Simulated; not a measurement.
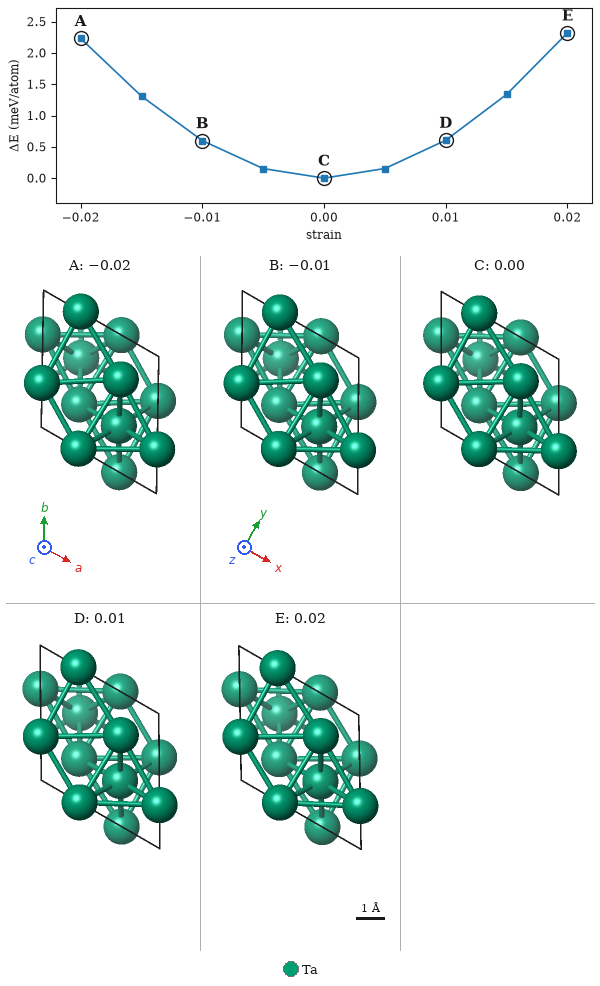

A scan of crystalline Ta (P6_322): the cell is strained along x and oppositely along y, with the atoms kept at their fractional coordinates. x, y and z are the Cartesian axes of the input. The lettered frames are marked on the plot. A ball-and-stick model of the cell of the calculation, seen along the c axis.

Theory: DFT PBEsol, scalar-relativistic, plane waves, PAW. Settings: plane-wave cutoff 420 eV; k-point mesh 12 × 12 × 6; occupations gaussian; smearing width 0.15 eV; no spin polarisation. Energies (free energies at the smearing named) are counted from the relaxed crystal.

What does the scan show?

Answer. The lowest computed point lies at the strain 0.00 (0.00 meV/atom). The end points stand at 2.23 meV/atom (−0.02) and 2.32 meV/atom (0.02). The curvature at zero strain, (1/V) d²E/dε², is about 86 GPa; it is C₁₁ + C₂₂ − 2C₁₂ with clamped ions. The distortion takes the space group from P6_322 to C222_1. At the strain −0.02 the cell of the drawing goes a 4.970 → 4.871 Å, b 4.970 → 5.021 Å, γ 120.0° → 119.0°.

Time and hardware: 9 of the runs behind this (PBEsol single point; inputs of 8 atoms) needed 21 to 24 s of wall time each (median 24 s), on 2 threads of AMD EPYC 9R45 (Zen 5) or Intel Xeon 6975P-C (Granite Rapids). The hosts were shared with other jobs. The program was a development build.
